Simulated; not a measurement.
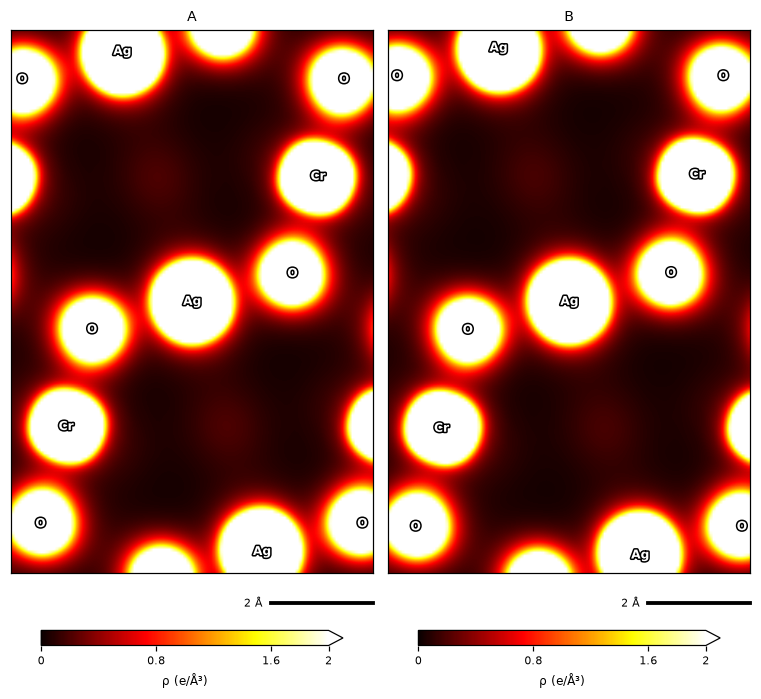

CrAgO2. The valence pseudo-density of two cells that differ in size, on the (101̄) plane of each (indices in the axes of the calculation cell), at one length scale and on one colour scale: B has 11.7 Å³ an atom and A 11.2.

These are results of an electronic-structure code, Kohn-Sham DFT of a periodic cell, PBE, built-in PAW, not measurements.

The density is the valence pseudo-density of a PAW calculation; it isn't the true density close to the nuclei.

The larger cell:

```
Ag Cr O
1.0
     2.96497    0.00000    0.00000
    -1.48248    0.85591    6.12859
     1.48248   -2.56774    0.00000
Ag Cr O
1 1 2
Direct
  0.00000 0.00000 0.00000
  0.50000 0.50000 0.50000
  0.88810 0.66430 0.88810
  0.11190 0.33570 0.11190
```

The smaller cell: a = 2.924 Å, b = 6.275 Å, c = 2.924 Å, α = 103.47°, β = 60.00°, γ = 103.47°.

**What changes from the larger cell to the smaller?**

From the larger cell to the smaller, Ag–O goes from 2.06 to 2.03 Å, and the density at its midpoint from 0.68 to 0.73 e/Å³; Cr–O goes from 1.99 to 1.96 Å, and the density at its midpoint from 0.61 to 0.65 e/Å³; the pressure goes from 8 to 17 GPa.

Cost: of two timed runs behind this (PBE single point; inputs of 4 atoms), the shorter took 25 s of wall time and the longer 27 s, on one thread of Intel Xeon at 2.3 GHz. Launch command: `dft run input.yaml --threads 1 --pin off --max-ram 3584MiB --backend cpu --events-out ev --progress --plain --runs-dir out`. The hosts were shared with other jobs. The program was a development build.
